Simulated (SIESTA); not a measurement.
**Energy of InTe along an even scaling of the cell**

System: InTe (I4/mcm, 8 atoms in the cell).
Method: Kohn-Sham DFT of a periodic cell, PBEsol, PseudoDojo 0.4 standard, converted to PSML, no spin polarisation (SIESTA 5.4.2).

The 7 runs differ only in the geometry, by an even scaling of the cell at fixed fractional positions. The structure derives from a Materials Project entry.

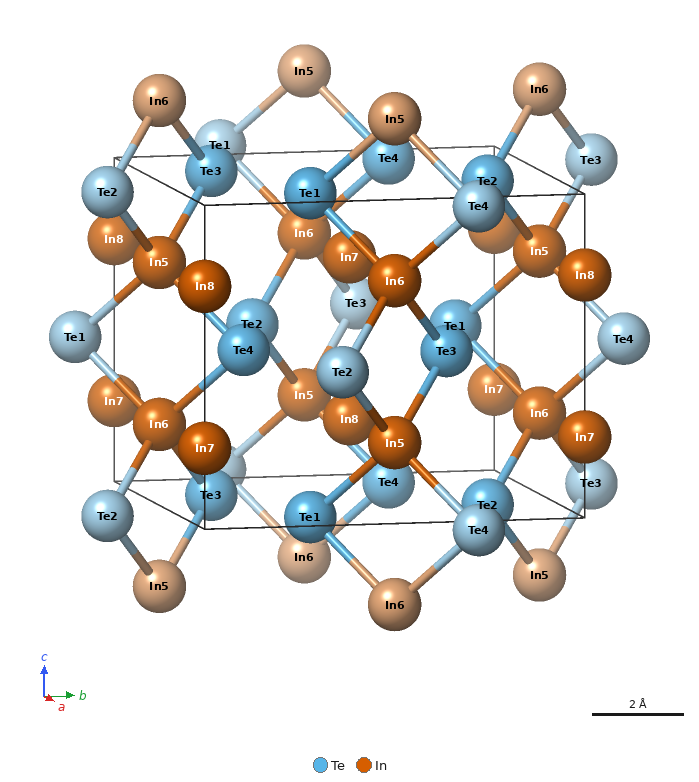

Figure 1. The structure of run 4 (ball-and-stick view of the cell 2 times as large as that of the calculation, set on its symmetry axes, seen slightly off an axis; neighbours outside the cell are drawn fainter; atoms are numbered from 1 in the order of the input). An atom can appear more than once, as a periodic image.

**Input of run 4**
```
SystemName                      InTe
SystemLabel                     InTe
NumberOfSpecies                 2
NumberOfAtoms                   8
%block ChemicalSpeciesLabel
  1  52 Te
  2  49 In
%endblock ChemicalSpeciesLabel

LatticeConstant                 1.0 Ang
%block LatticeVectors
    -4.3088249300     4.3088249300     3.6005397500
     4.3088249300    -4.3088249300     3.6005397500
     4.3088249300     4.3088249300    -3.6005397500
%endblock LatticeVectors
AtomicCoordinatesFormat         Fractional
%block AtomicCoordinatesAndAtomicSpecies
     0.3208237550     0.8208237550     0.1416475100  1  Te
     0.8208237550     0.6791762450     0.5000000000  1  Te
     0.1791762450     0.3208237550     0.5000000000  1  Te
     0.6791762450     0.1791762450     0.8583524900  1  Te
     0.7500000000     0.2500000000     0.5000000000  2  In
     0.2500000000     0.7500000000     0.5000000000  2  In
     0.2500000000     0.2500000000     0.0000000000  2  In
     0.7500000000     0.7500000000     0.0000000000  2  In
%endblock AtomicCoordinatesAndAtomicSpecies

%block kgrid.MonkhorstPack
    4   0   0  0.0
    0   4   0  0.0
    0   0   4  0.0
%endblock kgrid.MonkhorstPack
XC.Functional                   GGA
XC.Authors                      PBEsol
PAO.BasisSize                   DZP
PAO.EnergyShift                 0.003 Ry
Mesh.Cutoff                     500 Ry
OccupationFunction              FD
ElectronicTemperature           0.05 eV
MaxSCFIterations                120
SCF.MustConverge                false
SCF.Mixer.Method                Pulay
SCF.Mixer.Weight                0.25
SCF.Mixer.History               8
SCF.DM.Tolerance                5.0e-05
SCF.H.Tolerance                 1.0e-03 eV
WriteForces                     true
Charge.Mulliken                 end
%block PAO.Basis
  Te 4
  n=5 0 2
    5.613 0.000
  n=5 1 2
    7.253 0.000
  n=4 2 2
    3.260 0.000
  n=5 2 1
    7.253
  In 4
  n=5 0 2
    6.955 0.000
  n=5 1 2
    9.500 0.000
  n=4 2 2
    4.114 0.000
  n=5 2 1
    9.500
%endblock PAO.Basis
```

Command:
```bash
siesta InTe.fdf > InTe.out 2>&1
```

Lattice vectors (Å) and fractional positions of run 4:
```
  -4.308825    4.308825    3.600540
   4.308825   -4.308825    3.600540
   4.308825    4.308825   -3.600540
Te  0.320824  0.820824  0.141648
Te  0.820824  0.679176  0.500000
Te  0.179176  0.320824  0.500000
Te  0.679176  0.179176  0.858352
In  0.750000  0.250000  0.500000
In  0.250000  0.750000  0.500000
In  0.250000  0.250000  0.000000
In  0.750000  0.750000  0.000000
```

Run 2 differs from it as follows:
```diff
-    -4.3088249300     4.3088249300     3.6005397500
-     4.3088249300    -4.3088249300     3.6005397500
-     4.3088249300     4.3088249300    -3.6005397500
+    -4.2505904274     4.2505904274     3.5518778422
+     4.2505904274    -4.2505904274     3.5518778422
+     4.2505904274     4.2505904274    -3.5518778422
```

**Results, with one run withheld**

| run | volume per atom (Å³) | free energy per atom, from the lowest run given (meV) | pressure (GPa) | gap on the mesh (eV) |
| --- | --- | --- | --- | --- |
| 1 | 31.418 | 3.70 | 1.37 | 0.17 |
| 2 | 32.087 | ? | ? | ? |
| 3 | 32.755 | 0.00 | −0.43 | 0.05 |
| 4 | 33.424 | 3.36 | −1.16 | 0.00 |
| 5 | 34.092 | 9.62 | −1.82 | 0.05 |
| 6 | 34.761 | 18.48 | −2.41 | 0.11 |
| 7 | 35.429 | 29.67 | −2.94 | 0.16 |

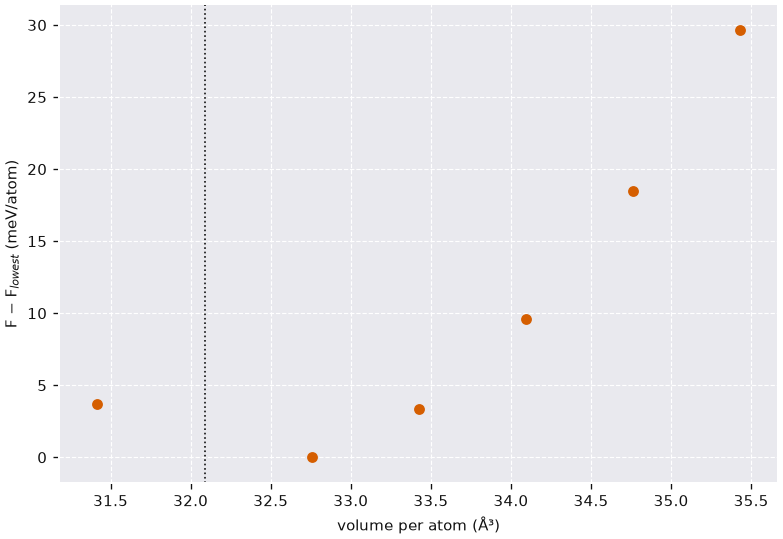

Figure 2. Free energy per atom of the runs given; the dotted line marks run 2.

Fit the runs given and predict run 2.

A cubic polynomial in V^(−2/3) (the Birch–Murnaghan form), fitted to the 6 runs given, misses them by at most 0.01 meV per atom. With x = V^(−2/3) − 0.09603 Å⁻², it reads F = 4.7619 − 4428.1 x + 9.3255e+05 x² + 4.1079e+06 x³ (meV per atom). At run 2 it gives −0.01 meV per atom, and the run itself gives −0.02. The slope of the fit gives a pressure −dF/dV of 0.42 GPa there, and the run prints 0.44 GPa. The fit has its minimum at 32.413 Å³ per atom, where V d²F/dV² gives 40.9 GPa. Cell shape and fractional positions are held, so this is the stiffness under even scaling; the relaxed bulk modulus wasn't computed and can be far lower in a crystal of layers, chains or molecules like this one. The gap on the mesh lies between 0.00 eV (run 4) and 0.17 eV (run 1); run 2 has 0.11 eV. These are gaps of this functional on this mesh, which can miss the band edges; they aren't the measured gap.

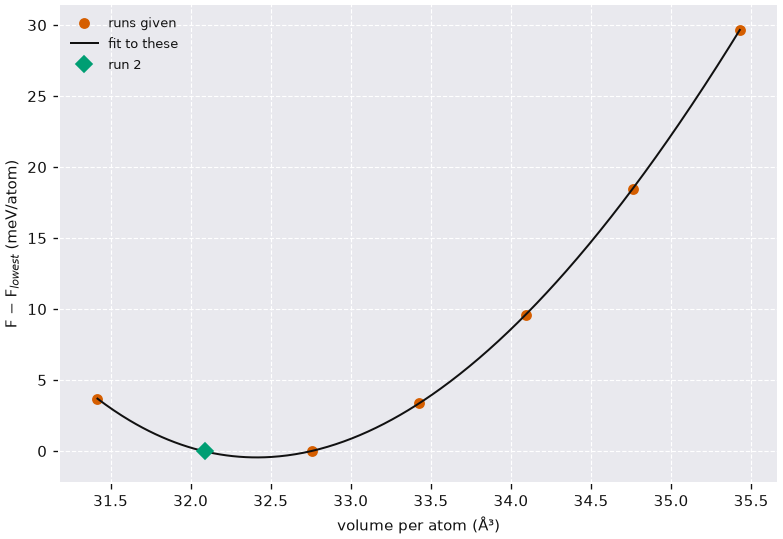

Figure 3. The fit and the withheld run.

**Some lines of the output (run 2)**
```
[...]
outcell: Cell volume (Ang**3)        :    256.6945
stepf: Fermi-Dirac step function
siesta: Etot    =    -18608.667876
siesta: FreeEng =    -18608.670662
        iscf     Eharris(eV)        E_KS(eV)     FreeEng(eV)     dDmax    Ef(eV) dHmax(eV)
siesta: E_KS(eV) =           -18609.4763
siesta: E_KS - E_eggbox =    -18609.4763
siesta: Etot    =    -18609.476276
siesta: FreeEng =    -18609.479041
siesta:         Fermi =      -4.159716
siesta: Cell volume =        256.694481 Ang**3
    Orbital volume contribution        =          11.453308 eV
```

Notes: Points of doubt noted for this run: mulliken charges of long orbitals. With a small basis of atomic orbitals these values can differ much from converged plane-wave results.

Run times: 7 timed runs behind this (PBEsol single point; inputs of 8 atoms) needed 2.1 to 2.7 min of wall time each (median 2.5 min), on one thread of Arm Neoverse V2. The hosts were shared with other jobs.
